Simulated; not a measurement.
System: GaN, space group P6_3mc (No. 186).

The given structure:
```xyz
4
Lattice="3.2184 0.0000 0.0000 -1.6092 2.7872 0.0000 0.0000 0.0000 5.2430" Properties=species:S:1:pos:R:3 pbc="T T T"
Ga    0.0000    1.8582    5.2385
Ga    1.6092    0.9291    2.6170
N     0.0000    1.8582    1.9707
N     1.6092    0.9291    4.5922
```

Calculation: all atoms of one element of a crystal moved along a line, all else fixed, by plane-wave density functional theory with PAW datasets, free energies less that of the undisturbed cell; scalar-relativistic. Level: PBE, no spin polarisation.

wave cutoff 420 eV; k mesh 12×12×6; occupations Gaussian; smearing width 0.05 eV; k shift (0, 0, 0) (mesh steps); start relaxed; moved element Ga; direction (1, 0, 0) (Cartesian unit vector).

The points at displacement −0.225, −0.075, 0.15 and 0.3 follow from computed ones by symmetry.

Predict the energy change and force along the direction (sum over moved atoms) against displacement. The displacement takes the values −0.3000, −0.2250, −0.1500, −0.0750, 0.0000, 0.0375, 0.0750, 0.1125, 0.1500, 0.1875, 0.2250, 0.2625, 0.3000 Å.

The energy rises on both sides of the starting structure, which is therefore the lowest of these points. The energy change is 1.14 eV/cell at displacement −0.3000 Å and 1.14 eV/cell at 0.3000 Å; the lowest computed point is at displacement 0.0000 Å (0.00 eV/cell), and no other minimum shows. The force along the direction (sum over moved atoms) falls from 8.1 eV/Å at displacement −0.3000 Å to −8.1 eV/Å at 0.3000 Å, and changes sign near 0.000 Å. The harmonic force constant k (E = k x²/2 near the start) is 23.6 eV/Å².

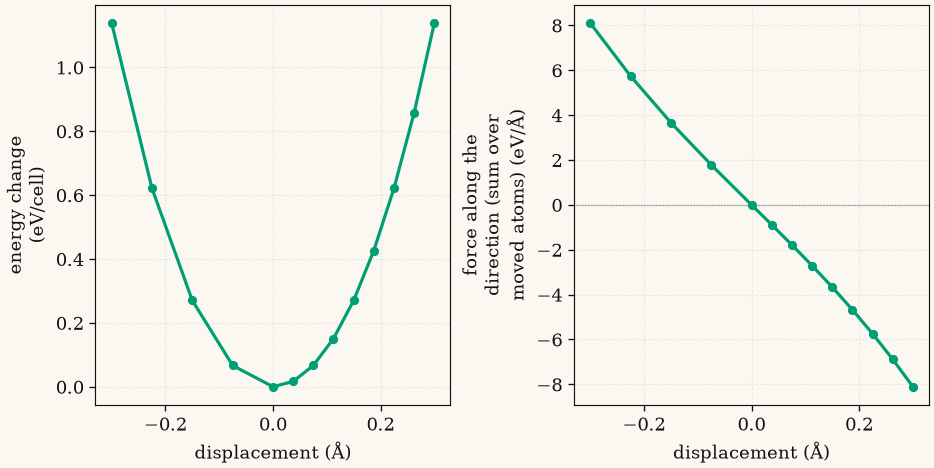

Timing: 9 of the runs behind this (PBE single point; inputs of 4 atoms) took 2.7 to 11 s of wall time each (median 10 s), on 1 to 2 threads of Arm Neoverse V2 or Intel Xeon 6975P-C (Granite Rapids). Launch command of the longest: `dft run input.yaml --threads 1 --pin off --max-ram 2560MiB --backend cpu --events-out ev --progress --plain --runs-dir out`. The hosts were shared, so the times are rough. The program was a development build.
